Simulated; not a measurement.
**What a change does: single-point calculation on ZrO₂**

System: ZrO₂ (C2, 6 atoms in the cell).
Method of run 1: DFT r2SCAN, scalar-relativistic, plane waves, PAW, no spin polarisation.

The structure derives from an entry of the Crystallography Open Database. Text and figures count atoms from 1; the logs count them from 0 in places.

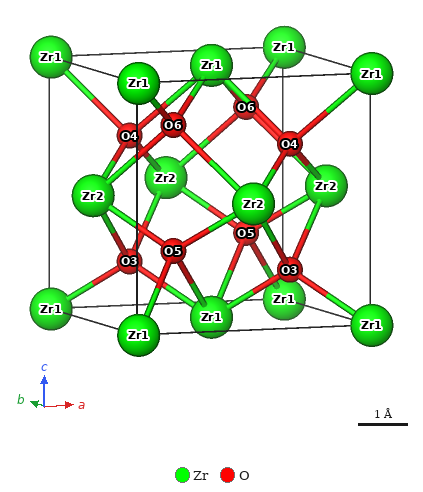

**Figure 1.** The structure as given in the input (ball-and-stick view of the cell 2 times as large as that of the calculation, set on its symmetry axes, seen slightly off an axis; atoms are numbered from 1 in the order of the input). An atom can appear more than once, as a periodic image.

**Input, run 1**
```yaml
crystal:
  lattice:
    - [3.5961, 0.0, 0.0]
    - [0.0, 3.5961, 0.0]
    - [0.0, 0.0, 5.177]
  atoms:
    - { symbol: Zr, position: [-0.0196631568, -0.0196631568, 0.0] }
    - { symbol: Zr, position: [0.5, 0.5, 0.5] }
    - { symbol: O, position: [0.0, 0.5, 0.203] }
    - { symbol: O, position: [0.0, 0.5, 0.703] }
    - { symbol: O, position: [0.5, 0.0, 0.297] }
    - { symbol: O, position: [0.5, 0.0, 0.797] }
basis:
  ecutwfc: 500
kpoints:
  mp_grid: { grid: [6, 6, 6] }
hamiltonian:
  xc: r2scan
scf:
  occupations: { method: gaussian, width: 0.05 }
output:
  forces: true
  stress: true
  eigenvalues: true
```

Command:
```bash
dft run input.yaml --threads 2 --pin off --max-ram 5120MiB --backend cpu --events-out ev --progress --plain --runs-dir out
```

Hardware: 2 threads of AMD EPYC (Zen 5), 32 GiB of memory available, shared host.

**Output, shortened to warnings, some set-up lines, iterations and results (run 1)**
```
Basis set: ecut = 500 eV, 1715 PW (Γ), exchange–correlation on 108×108×160 points (64 copies of the dense FFT grid, shifted against one another)
Symmetry: 2 space group operations
k-points: 68 of 216 (time reversal used)
Initial density: superposition of atomic densities (neutral atoms: chi_scale 0, normalization atom), corrected by the library's trained network
[...]
SCF iter   1: F=—  HF=-10676.114790 eV  |F-HF|=—  |Δ(HF+E_count)|=         —  Δρ=1.52e-2  dr2=1.82e-1  dr2_τ=3.89e-1  ethr=1.77e-3  ⟨swp⟩=5.6  Hψ=8415  notcnv=0
SCF iter   2: F=—  HF=-10676.243233 eV  |F-HF|=—  |Δ(HF+E_count)|=   1.28e-1  Δρ=6.60e-3  dr2=1.26e-2  dr2_τ=6.47e-3  ethr=3.78e-4  ⟨swp⟩=2.0  Hψ=3909  notcnv=0  defer=136
SCF iter   3: F=—  HF=-10676.242948 eV  |F-HF|=—  |Δ(HF+E_count)|=   2.85e-4  Δρ=2.77e-3  dr2=2.34e-3  dr2_τ=3.48e-4  ethr=2.63e-5  ⟨swp⟩=2.1  Hψ=3651  notcnv=0
SCF iter   4: F=—  HF=-10676.243006 eV  |F-HF|=—  |Δ(HF+E_count)|=   5.83e-5  Δρ=3.90e-4  dr2=4.15e-5  dr2_τ=1.06e-5  ethr=4.87e-6  ⟨swp⟩=2.1  Hψ=3293  notcnv=0
SCF iter   5: F=—  HF=-10676.243030 eV  |F-HF|=—  |Δ(HF+E_count)|=   2.36e-5  Δρ=8.93e-5  dr2=4.52e-6  dr2_τ=4.50e-7  ethr=8.66e-8  ⟨swp⟩=2.1  Hψ=3521  notcnv=0
SCF iter   6: F=—  HF=-10676.243030 eV  |F-HF|=—  |Δ(HF+E_count)|=   1.22e-7  Δρ=4.04e-5  dr2=8.73e-7  dr2_τ=1.23e-7  ethr=9.41e-9  ⟨swp⟩=2.0  Hψ=2992  notcnv=0
SCF iter   7: F=—  HF=-10676.243030 eV  |F-HF|=—  |Δ(HF+E_count)|=   1.50e-7  Δρ=1.41e-5  dr2=1.44e-7  dr2_τ=8.61e-9  ethr=1.82e-9  ⟨swp⟩=2.0  Hψ=2919  notcnv=0
SCF iter   8: F=-10676.243030 eV  HF=-10676.243030 eV  |F-HF|=5.48e-9  |Δ(HF+E_count)|=   2.40e-8  Δρ=3.51e-6  dr2=8.78e-9  dr2_τ=6.39e-10  ethr=2.08e-10  ⟨swp⟩=4.3  Hψ=6502  …
SCF 1 converged in 8 iterations: F = -10676.243030 eV  dr2 = 8.78e-9
SCF converged after 8 iterations
Free energy (F): -10676.243030 eV
Harris-Foulkes:  -10676.243030 eV  (|F-HF|=5.48e-9)
Internal energy: -10676.243030 eV  (E = F + TS)
E sigma→0 (E₀):  -10676.243030 eV
Fermi energy:    13.272469 eV
--- Per-component energies (eV) ---
  E_band       = -175.770016
  E_kinetic    = 1379.813273
  E_local      = -2330.104154  (includes V_loc(G=0)·N_el)
  E_nonlocal   = 339.305769
  E_hartree    = 771.162494
  E_xc         = -611.413687
  E_vxc        = -853.032841  (∫ρ·V_xc dr)
  E_paw        = -6579.343235  (= ΣΔE_a)
  E_vpaw       = -305.859242  (= ΣTr[D̂ρ^β])
  E_aug_tail   = 0.004076  (compensation charges beyond the density's cutoff)
  E_vtau       = 51.778830  (kinetic-family band-sum trace: ∫τ·v_τ [+ j·A + Jᵃ·Aᵃ] dr)
  E_ewald      = -3645.210319
  E_core_change = -0.457247  (= ΣΔE_core)
  E_smearing   = -0.000000  (= −TS)
  E_closure    = 0.000000  (closes the sum)
  Σ components = -10676.243030   (vs F -10676.243030, Δ=0.00e0)
--- Forces (eV/Å), atoms counted from 1 ---
  atom   1  Zr     0.63010068     0.63010068     0.00000000
  atom   2  Zr    -0.03508155    -0.03508155     0.00000000
  atom   3  O     -0.09747807    -0.53284766     0.02155895
  atom   4  O     -0.07031610     0.10562527    -0.07804809
  atom   5  O      0.10562527    -0.07031610     0.07804809
  atom   6  O     -0.53284766    -0.09747807    -0.02155895
  max |Σ_I F_I| component: 2.57e-6 eV/Å
--- Stress (GPa, compression-positive) ---
        1.756510      -0.000261       1.727415
       -0.000261       1.756510      -1.727415
        1.727413      -1.727413       2.797341
  P = ⅓ Tr σ = 2.1035 GPa (21.035 kbar)
```

Run 2 used a changed input.

**The two runs side by side**

```csv
quantity,run 1,run 2
outcome,converged,converged
free energy per atom (eV),−1779.3738,−1779.3803
gap on the mesh (eV),4.63,4.58
pressure (GPa),2.10,1.54
largest force (eV/Å),0.891,0.284
SCF iterations,8,7
irreducible k-points,68,68
plane waves at Γ,1715,1715
wall time (shared host),4.2 s,3.9 s
```

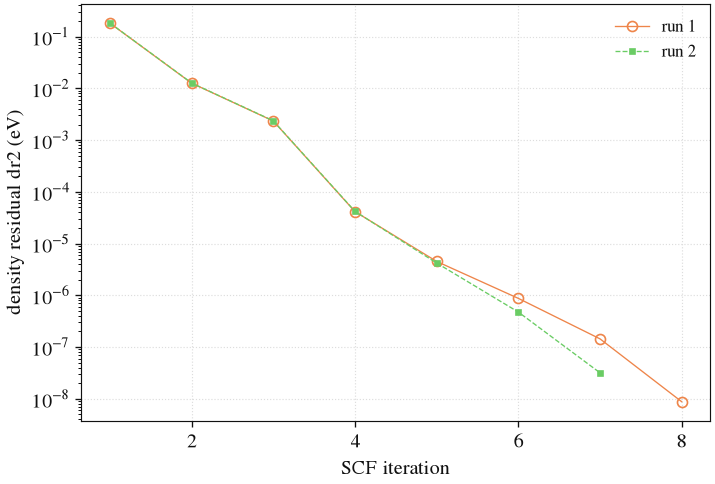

**Figure 2.** Convergence of the two runs: density residual dr2 against the SCF iteration. Run 1 takes 8 iterations in all, and run 2 takes 7.

Which change of the input explains these differences?

The change (lines with − go, lines with + come):
```diff
-    - { symbol: Zr, position: [-0.0196631568, -0.0196631568, 0.0] }
+    - { symbol: Zr, position: [-0.0065478312, -0.0065478312, 0.0] }
```

With the same functional and potentials, run 2 lies 6.5 meV per atom lower. The gap on the mesh goes from 4.63 to 4.58 eV. The pressure goes from 2.10 to 1.54 GPa. The largest force goes from 0.891 to 0.284 eV/Å. The SCF takes 7 iterations against 8.

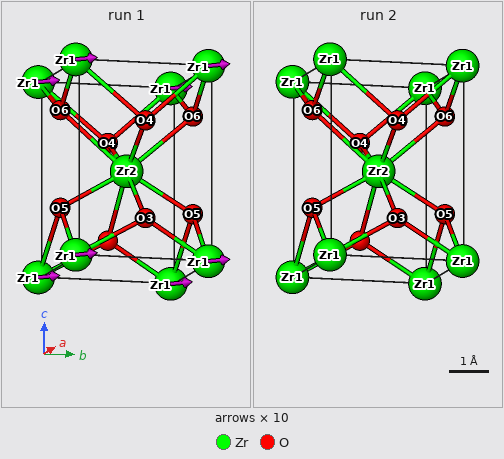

**Figure 3.** The two input geometries at one scale (ball-and-stick view of the cell of the calculation, seen at an oblique angle). The pink arrows on the first give the shifts of the atoms relative to the cell, magnified 10 times. The largest move is that of Zr1, 0.067 Å. O stays in place. The cell doesn't change. Among the contacts that change: Zr1–O3 2.145 → 2.103 Å, Zr1–O4 2.421 → 2.384 Å.

**Output, shortened to warnings, some set-up lines, iterations and results (run 2)**
```
Basis set: ecut = 500 eV, 1715 PW (Γ), exchange–correlation on 108×108×160 points (64 copies of the dense FFT grid, shifted against one another)
Symmetry: 2 space group operations
k-points: 68 of 216 (time reversal used)
Initial density: superposition of atomic densities (neutral atoms: chi_scale 0, normalization atom), corrected by the library's trained network
[...]
SCF iter   1: F=—  HF=-10676.153786 eV  |F-HF|=—  |Δ(HF+E_count)|=         —  Δρ=1.52e-2  dr2=1.83e-1  dr2_τ=3.87e-1  ethr=1.77e-3  ⟨swp⟩=5.6  Hψ=8370  notcnv=0
SCF iter   2: F=—  HF=-10676.282008 eV  |F-HF|=—  |Δ(HF+E_count)|=   1.28e-1  Δρ=6.61e-3  dr2=1.27e-2  dr2_τ=6.52e-3  ethr=3.82e-4  ⟨swp⟩=2.0  Hψ=3911  notcnv=0  defer=136
SCF iter   3: F=—  HF=-10676.281722 eV  |F-HF|=—  |Δ(HF+E_count)|=   2.85e-4  Δρ=2.77e-3  dr2=2.36e-3  dr2_τ=3.48e-4  ethr=2.65e-5  ⟨swp⟩=2.2  Hψ=3703  notcnv=0
SCF iter   4: F=—  HF=-10676.281781 eV  |F-HF|=—  |Δ(HF+E_count)|=   5.88e-5  Δρ=3.91e-4  dr2=4.20e-5  dr2_τ=1.06e-5  ethr=4.92e-6  ⟨swp⟩=2.1  Hψ=3302  notcnv=0
SCF iter   5: F=—  HF=-10676.281806 eV  |F-HF|=—  |Δ(HF+E_count)|=   2.45e-5  Δρ=8.58e-5  dr2=4.21e-6  dr2_τ=3.85e-7  ethr=8.75e-8  ⟨swp⟩=2.1  Hψ=3520  notcnv=0
SCF iter   6: F=—  HF=-10676.281806 eV  |F-HF|=—  |Δ(HF+E_count)|=   1.37e-7  Δρ=2.62e-5  dr2=4.75e-7  dr2_τ=3.51e-8  ethr=8.76e-9  ⟨swp⟩=2.0  Hψ=2992  notcnv=0
SCF iter   7: F=-10676.281805 eV  HF=-10676.281805 eV  |F-HF|=2.24e-8  |Δ(HF+E_count)|=   8.29e-8  Δρ=6.99e-6  dr2=3.18e-8  dr2_τ=1.72e-9  ethr=2.08e-10  ⟨swp⟩=5.4  Hψ=7146  …
SCF 1 converged in 7 iterations: F = -10676.281805 eV  dr2 = 3.18e-8
SCF converged after 7 iterations
Free energy (F): -10676.281805 eV
Harris-Foulkes:  -10676.281805 eV  (|F-HF|=2.24e-8)
Internal energy: -10676.281805 eV  (E = F + TS)
E sigma→0 (E₀):  -10676.281805 eV
Fermi energy:    13.259017 eV
--- Per-component energies (eV) ---
  E_band       = -175.682845
  E_kinetic    = 1379.449451
  E_local      = -2326.949586  (includes V_loc(G=0)·N_el)
  E_nonlocal   = 339.226105
  E_hartree    = 769.769583
  E_xc         = -611.350655
  E_vxc        = -852.928478  (∫ρ·V_xc dr)
  E_paw        = -6579.287840  (= ΣΔE_a)
  E_vpaw       = -305.794072  (= ΣTr[D̂ρ^β])
  E_aug_tail   = 0.004088  (compensation charges beyond the density's cutoff)
  E_vtau       = 51.765376  (kinetic-family band-sum trace: ∫τ·v_τ [+ j·A + Jᵃ·Aᵃ] dr)
  E_ewald      = -3646.685706
  E_core_change = -0.457247  (= ΣΔE_core)
  E_smearing   = -0.000000  (= −TS)
  E_closure    = -0.000000  (closes the sum)
  Σ components = -10676.281805   (vs F -10676.281805, Δ=0.00e0)
--- Forces (eV/Å), atoms counted from 1 ---
  atom   1  Zr     0.20088308     0.20088308     0.00000000
  atom   2  Zr    -0.01134158    -0.01134158     0.00000000
  atom   3  O     -0.03271266    -0.17186292    -0.05470146
  atom   4  O     -0.02254445     0.03759134    -0.06567208
  atom   5  O      0.03759134    -0.02254445     0.06567208
  atom   6  O     -0.17186292    -0.03271266     0.05470146
  max |Σ_I F_I| component: 1.28e-5 eV/Å
--- Stress (GPa, compression-positive) ---
        1.183137       0.000668       0.566837
        0.000668       1.183137      -0.566837
        0.566836      -0.566836       2.262988
  P = ⅓ Tr σ = 1.5431 GPa (15.431 kbar)
```
